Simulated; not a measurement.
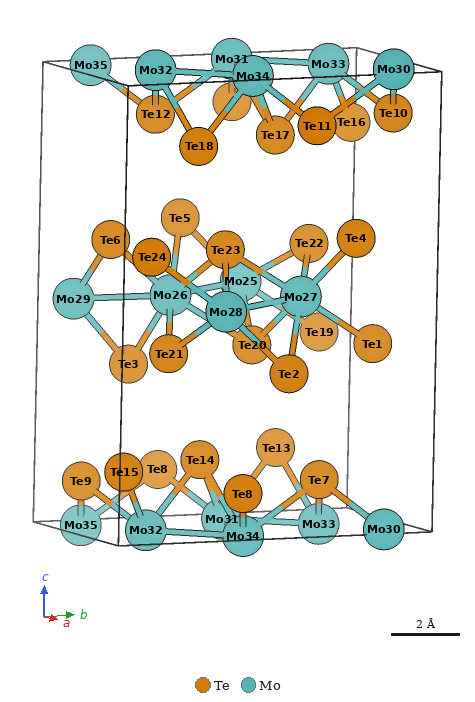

Fig. 1: The structure (ball-and-stick view of the cell of the calculation, seen slightly off an axis; atoms are numbered from 1 in the order of the input). An atom can appear more than once, as a periodic image.

# What a change does: single-point calculation on Mo₁₁Te₂₄

System: Mo₁₁Te₂₄ (defect cell, 35 atoms in the cell).
Method of run A: DFT PBE, scalar-relativistic, plane waves, PAW, spin-polarised.

The structure derives from an entry of the Crystallography Open Database. Text and figures count atoms from 1; the logs count them from 0 in places.

**Input file, run A**
```yaml
crystal:
  lattice:
    - [-6.33, 3.469, 0.0]
    - [-6.33, -6.938, 0.0]
    - [-0.946795, 0.0, 13.827624]
  atoms:
    - { symbol: Te, position: [0.5772712813, 0.9136873785, 0.389565813], spin: 0.2 }
    - { symbol: Te, position: [0.8994062413, 0.5604469911, 0.3517463555] }
    - { symbol: Te, position: [0.2004780704, 0.2386788592, 0.3459934294] }
    - { symbol: Te, position: [0.8152158502, 0.7887145879, 0.6347420918], spin: 0.2 }
    - { symbol: Te, position: [0.1003833116, 0.4210794938, 0.6529479901] }
    - { symbol: Te, position: [0.4409963535, 0.1077376817, 0.6333058764], spin: 0.2 }
    - { symbol: Te, position: [0.6876437841, 0.7220184564, 0.1057626095] }
    - { symbol: Te, position: [0.0228794524, 0.3877438166, 0.103200438] }
    - { symbol: Te, position: [0.3571250036, 0.0528858802, 0.1057601186] }
    - { symbol: Te, position: [0.6415026629, 0.9456829787, 0.8933093339] }
    - { symbol: Te, position: [0.9724987634, 0.6133143866, 0.8929899452] }
    - { symbol: Te, position: [0.3104941912, 0.2772911362, 0.8936132479] }
    - { symbol: Te, position: [0.186292264, 0.7174396411, 0.1492920527] }
    - { symbol: Te, position: [0.5195421702, 0.3854682266, 0.1505094429] }
    - { symbol: Te, position: [0.8558509575, 0.051439354, 0.1513434944] }
    - { symbol: Te, position: [0.1462410565, 0.9469978674, 0.8470045367] }
    - { symbol: Te, position: [0.4787585808, 0.615462221, 0.8469618147] }
    - { symbol: Te, position: [0.8088333114, 0.2814702036, 0.8496978064] }
    - { symbol: Te, position: [0.0693377207, 0.880526298, 0.389347499], spin: 0.2 }
    - { symbol: Te, position: [0.4015447352, 0.5758712809, 0.3880379816] }
    - { symbol: Te, position: [0.6836511851, 0.2338312942, 0.3940609196], spin: 0.2 }
    - { symbol: Te, position: [0.3148194338, 0.7753331518, 0.5978616264] }
    - { symbol: Te, position: [0.606951447, 0.4287913879, 0.6100972094] }
    - { symbol: Te, position: [0.9375447099, 0.1037493413, 0.6210596506], spin: 0.2 }
    - { symbol: Mo, position: [0.0659100523, 0.6276010387, 0.5073963494] }
    - { symbol: Mo, position: [0.3441142384, 0.3285129067, 0.500575426] }
    - { symbol: Mo, position: [0.6743114268, 0.6547281989, 0.504923301] }
    - { symbol: Mo, position: [0.9451693606, 0.3433908463, 0.4956370478] }
    - { symbol: Mo, position: [0.2341893862, 0.0492475169, 0.4958414476] }
    - { symbol: Mo, position: [0.9631963447, 0.8562896261, 0.0078501772] }
    - { symbol: Mo, position: [0.2965101591, 0.5211751383, 0.0063014569] }
    - { symbol: Mo, position: [0.6319532091, 0.1872435008, 0.0089304572] }
    - { symbol: Mo, position: [0.3668254953, 0.810790658, 0.9900071284] }
    - { symbol: Mo, position: [0.6989626936, 0.4798138448, 0.9910041863] }
    - { symbol: Mo, position: [0.0359139296, 0.1422208857, 0.9899185606] }
magnetization:
  spin_polarized: true
basis:
  ecutwfc: 420
  fft_grid_basis: typed
kpoints:
  mp_grid: { grid: [2, 1, 1] }
hamiltonian:
  xc: pbe
  pseudopotentials: { kind: paw }
scf:
  occupations: { method: gaussian, width: 0.05 }
output:
  forces: true
  stress: false
  eigenvalues: true
  bader: true
  write_density: true
  volumetric_format: npy
  populations: true
```

Command:
```bash
dft run input.yaml --threads 8 --pin off --max-ram 16384MiB --backend cpu --events-out ev --progress --plain --runs-dir out
```

Hardware: 8 threads of Arm Neoverse N1, 98 GiB of memory available, shared host.

**Output, shortened to warnings, some set-up lines, iterations and results (run A)**
```
WARN: the starting moments were not kept: the SCF closed with an absolute magnetisation of 6.1e-4 μB, where they sum to 1.2 μB in size (6 sites). That is at most 0.1 of that sum. Measured as dr2_m measures the in/out step, that magnetisation stands 6.9e-9 eV from none, at or under the dr2_threshold of 1.0e-7 eV: it is no larger than a step whose dr2_m would equal this threshold. The system may …
Basis set: ecut = 420 eV, 17775 PW (Γ), exchange–correlation on 100×128×192 points (8 copies of the dense FFT grid, shifted against one another)
Symmetry: 1 space group operations
k-points: 2
Initial density: superposition of atomic densities (chi_scale 0.1, normalization cell)
[...]
SCF iter   1: F=—  HF=-222049.305946 eV  |F-HF|=—  |Δ(HF+E_count)|=         —  Δρ=2.26e-2 (↑2.26e-2 ↓2.25e-2)  dr2=2.38e1  dr2_m=1.50e-2  M=0.154 μB ∫|m|=0.247 μB  β_m=0.30  …
SCF iter   2: F=—  HF=-222046.118861 eV  |F-HF|=—  |Δ(HF+E_count)|=    3.19e0  Δρ=1.48e-2 (↑1.48e-2 ↓1.47e-2)  dr2=1.29e1  dr2_m=7.88e-3  M=0.137 μB ∫|m|=0.213 μB  β_m=0.53  …
SCF iter   3: F=—  HF=-222043.690511 eV  |F-HF|=—  |Δ(HF+E_count)|=    2.43e0  Δρ=6.40e-3 (↑6.40e-3 ↓6.40e-3)  dr2=5.02e0  dr2_m=1.10e-3  M=0.102 μB ∫|m|=0.145 μB  β_m=0.76  …
SCF iter   4: F=—  HF=-222042.883887 eV  |F-HF|=—  |Δ(HF+E_count)|=   8.07e-1  Δρ=3.65e-3 (↑3.63e-3 ↓3.65e-3)  dr2=1.45e0  dr2_m=1.55e-5  M=0.060 μB ∫|m|=0.080 μB  β_m=0.64  …
SCF iter   5: F=—  HF=-222042.767455 eV  |F-HF|=—  |Δ(HF+E_count)|=   1.16e-1  Δρ=1.45e-3 (↑1.45e-3 ↓1.43e-3)  dr2=2.29e-1  dr2_m=3.57e-5  M=0.050 μB ∫|m|=0.071 μB  β_m=0.79  …
[... 15 lines ...]
SCF iter  21: F=—  HF=-222042.753872 eV  |F-HF|=—  |Δ(HF+E_count)|=   6.43e-9  Δρ=8.95e-7 (↑7.23e-7 ↓8.95e-7)  dr2=4.91e-8  dr2_m=2.10e-9  M=0.001 μB ∫|m|=0.002 μB  β_m=0.90  …
SCF iter  22: F=—  HF=-222042.753872 eV  |F-HF|=—  |Δ(HF+E_count)|=   8.21e-9  Δρ=8.12e-7 (↑8.12e-7 ↓6.90e-7)  dr2=4.63e-8  dr2_m=1.29e-9  M=0.001 μB ∫|m|=0.001 μB  β_m=0.80  …
SCF iter  23: F=—  HF=-222042.753872 eV  |F-HF|=—  |Δ(HF+E_count)|=   4.25e-9  Δρ=4.63e-7 (↑4.63e-7 ↓3.38e-7)  dr2=1.64e-8  dr2_m=5.44e-10  M=0.001 μB ∫|m|=0.001 μB  β_m=0.89 …
SCF iter  24: F=-222042.753872 eV  HF=-222042.753872 eV  |F-HF|=1.59e-8  |Δ(HF+E_count)|=   1.92e-9  Δρ=4.25e-7 (↑4.25e-7 ↓3.56e-7)  dr2=1.76e-8  dr2_m=3.11e-10  M=0.000 μB …
SCF 1 converged in 24 iterations: F = -222042.753872 eV  dr2 = 1.76e-8
WARN: the starting moments were not kept: the SCF closed with an absolute magnetisation of 6.1e-4 μB, where they sum to 1.2 μB in size (6 sites). That is at most 0.1 of that sum. Measured as dr2_m measures the in/out step, that magnetisation stands 6.9e-9 eV from none, at or under the dr2_threshold …
SCF converged after 24 iterations
Magnetization: 0.0005 μB (269.0002 up, 268.9998 down)
Absolute magnetization: 0.0006 μB (∫|ρ↑−ρ↓|, with the PAW one-centre terms)
Spin contamination: 0.0000 ħ² per cell (⟨S²⟩ above its minimum at these occupations)
[...]
```

For run B the input was changed thus:
```diff
+total_charge: -2
```

Predict how the results change.

The total energies belong to different systems, so their difference says nothing on which is more stable or more accurate. The net moment of the cell goes from 0.00 to 0.36 μB. The largest force goes from 0.033 to 0.330 eV/Å. A charged cell is computed with a uniform neutralising background, so its energy and pressure depend on the cell and aren't those of a real crystal. The SCF takes 32 iterations against 24.

**Output, shortened to warnings, some set-up lines, iterations and results (run B)**
```
Basis set: ecut = 420 eV, 17775 PW (Γ), exchange–correlation on 100×128×192 points (8 copies of the dense FFT grid, shifted against one another)
Symmetry: 1 space group operations
k-points: 2
Initial density: superposition of atomic densities (chi_scale 0.1, normalization cell)
[...]
SCF iter   1: F=—  HF=-222026.264589 eV  |F-HF|=—  |Δ(HF+E_count)|=         —  Δρ=2.57e-2 (↑2.55e-2 ↓2.57e-2)  dr2=3.01e1  dr2_m=1.34e-2  M=0.296 μB ∫|m|=0.342 μB  β_m=0.30  …
SCF iter   2: F=—  HF=-222021.900992 eV  |F-HF|=—  |Δ(HF+E_count)|=    4.36e0  Δρ=1.60e-2 (↑1.59e-2 ↓1.60e-2)  dr2=1.23e1  dr2_m=7.38e-3  M=0.269 μB ∫|m|=0.309 μB  β_m=0.50  …
SCF iter   3: F=—  HF=-222019.314764 eV  |F-HF|=—  |Δ(HF+E_count)|=    2.59e0  Δρ=6.34e-3 (↑6.32e-3 ↓6.34e-3)  dr2=4.19e0  dr2_m=1.15e-3  M=0.184 μB ∫|m|=0.212 μB  β_m=0.75  …
SCF iter   4: F=—  HF=-222019.005002 eV  |F-HF|=—  |Δ(HF+E_count)|=   3.10e-1  Δρ=7.48e-3 (↑7.48e-3 ↓7.30e-3)  dr2=6.07e0  dr2_m=2.23e-4  M=0.122 μB ∫|m|=0.135 μB  β_m=0.55  …
SCF iter   5: F=—  HF=-222018.587908 eV  |F-HF|=—  |Δ(HF+E_count)|=   4.17e-1  Δρ=1.41e-3 (↑1.41e-3 ↓1.41e-3)  dr2=2.35e-1  dr2_m=3.16e-5  M=0.111 μB ∫|m|=0.129 μB  β_m=0.75  …
[... 23 lines ...]
SCF iter  29: F=—  HF=-222018.567772 eV  |F-HF|=—  |Δ(HF+E_count)|=   2.79e-8  Δρ=9.67e-7 (↑7.54e-7 ↓9.67e-7)  dr2=7.75e-8  dr2_m=1.95e-9  M=0.355 μB ∫|m|=0.457 μB  β_m=0.82  …
SCF iter  30: F=—  HF=-222018.567772 eV  |F-HF|=—  |Δ(HF+E_count)|=   4.28e-9  Δρ=9.32e-7 (↑5.50e-7 ↓9.32e-7)  dr2=4.14e-8  dr2_m=1.94e-9  M=0.354 μB ∫|m|=0.456 μB  β_m=0.86  …
SCF iter  31: F=—  HF=-222018.567772 eV  |F-HF|=—  |Δ(HF+E_count)|=   6.75e-9  Δρ=5.96e-7 (↑3.99e-7 ↓5.96e-7)  dr2=2.41e-8  dr2_m=5.73e-10  M=0.355 μB ∫|m|=0.458 μB  β_m=0.84 …
SCF iter  32: F=-222018.567772 eV  HF=-222018.567772 eV  |F-HF|=1.38e-8  |Δ(HF+E_count)|=   3.61e-9  Δρ=3.92e-7 (↑3.38e-7 ↓3.92e-7)  dr2=1.54e-8  dr2_m=6.33e-11  M=0.355 μB …
SCF 1 converged in 32 iterations: F = -222018.567772 eV  dr2 = 1.54e-8
SCF converged after 32 iterations
Magnetization: 0.3551 μB (270.1776 up, 269.8224 down)
Absolute magnetization: 0.4611 μB (∫|ρ↑−ρ↓|, with the PAW one-centre terms)
Spin contamination: 0.0095 ħ² per cell (⟨S²⟩ above its minimum at these occupations)
Per-site moments (μB) at R_I (Å): [(0.004065716923755548, 1.1618958210819577), (-0.0015521076831679446, 1.0923007225493573), (-0.0009343650865378516, 1.0955583632707904), (-0.003229204403735696, 1.0825509030828808), (0.00134358309159111, 1.1154984033150432), (0.0071719719036345145, …
Free energy (F): -222018.567772 eV
Harris-Foulkes:  -222018.567772 eV  (|F-HF|=1.38e-8)
Internal energy: -222018.541301 eV  (E = F + TS)
E sigma→0 (E₀):  -222018.554536 eV
Entropy (-TS):   -0.026471 eV (-0.756 meV/atom)
Fermi energy:    12.229923 eV
--- Per-component energies (eV) ---
  E_band       = -7016.615542
  E_kinetic    = 9231.370806
  E_local      = -44985.526866  (includes V_loc(G=0)·N_el)
  E_nonlocal   = -5860.056373
  E_hartree    = 25182.612623
  E_xc         = -5027.378029
  E_vxc        = -5053.427288  (∫ρ·V_xc dr)
  E_paw        = -147120.060788  (= ΣΔE_a)
  E_vpaw       = -10714.194316  (= ΣTr[D̂ρ^β])
  E_aug_tail   = -0.003955  (compensation charges beyond the density's cutoff)
  E_ewald      = -53439.498721
  E_smearing   = -0.026471  (= −TS)
  E_closure    = -0.000000  (closes the sum)
  E_deformation_potential = -34.971726  (in the stress; not in F)
[...]
```

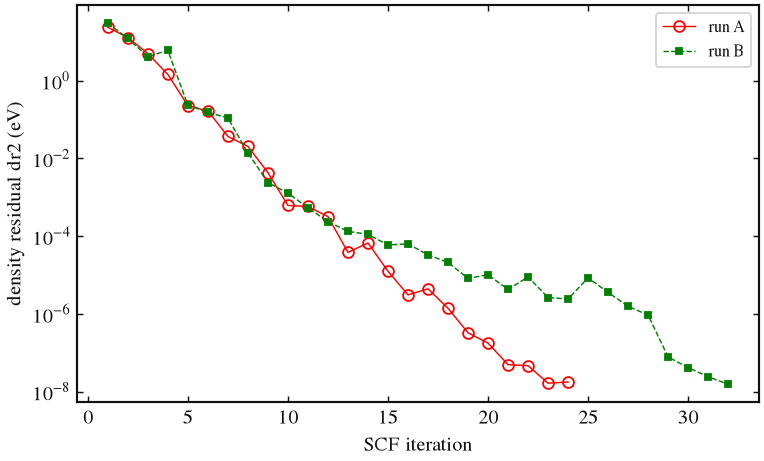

Fig. 2: Convergence of the two runs: density residual dr2 against the SCF iteration. Run A takes 24 iterations in all, and run B takes 32.

**The two runs side by side**

| quantity | run A | run B |
| --- | --- | --- |
| outcome | converged | converged |
| free energy per atom (eV) | −6344.0787 | −6343.3877 |
| energy per atom, smearing taken to zero (eV) | −6344.0783 | −6343.3873 |
| gap on the mesh (eV) | 0.00 | 0.00 |
| net moment of the cell (μB) | 0.00 | 0.36 |
| absolute moment of the cell (μB) | 0.00 | 0.46 |
| largest force (eV/Å) | 0.033 | 0.330 |
| SCF iterations | 24 | 32 |
| irreducible k-points | 2 | 2 |
| plane waves at Γ | 17775 | 17775 |
| wall time (shared host) | 2.2 min | 2.7 min |

For both runs: The k-point mesh may be coarse for a cell of this size, so the results may not be converged. For run A: Warnings: starting moments were lost or changed. For run B: The cell is charged and computed with a neutralising background, so its energy and pressure depend on the cell and aren't those of a real crystal.
